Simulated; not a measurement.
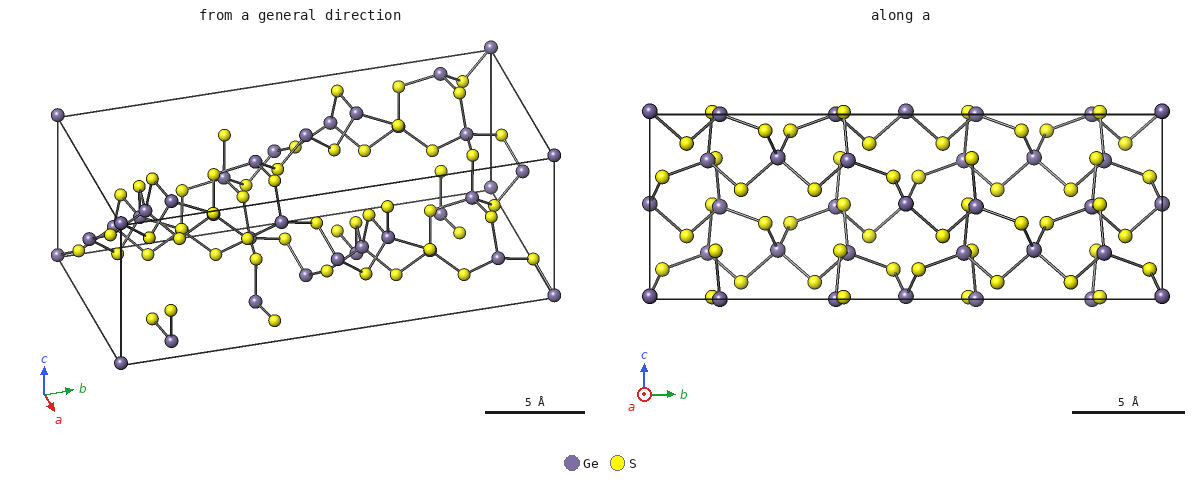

A ball-and-stick picture of a crystal structure, seen from a general direction and along the a axis. Thin lines show the conventional unit cell, with boundary atoms drawn in all their periodic places.

Lattice: a = 11.12 Å, b = 23.03 Å, c = 8.31 Å, α = 90.00°, β = 90.00°, γ = 90.00°.

The composition is GeS2.

Q: To which lattice type does it belong?

A: Face-centred orthorhombic.

Q: What lies around S?

A: Two Ge in a bent arrangement at about 2.2 Å.

Q: What lies around Ge?

A: Each Ge has four S in a distorted tetrahedral arrangement at about 2.2 Å.

Q: Describe the connectivity.

A: The bonds build a three-dimensional framework.

It goes back to a structure as deposited in the Crystallography Open Database. Earlier steps of the study may have refined or changed the cell and positions. It was run through an electronic-structure code as a DFT input.

Run time: the run behind this (18 atoms in its input, 3 SCF iterations) needed 4.9 min of wall time on 4 threads of Intel Xeon at 2.7 GHz, with a peak memory of 2.5 GiB. The host was shared with other jobs. The program was a development build.
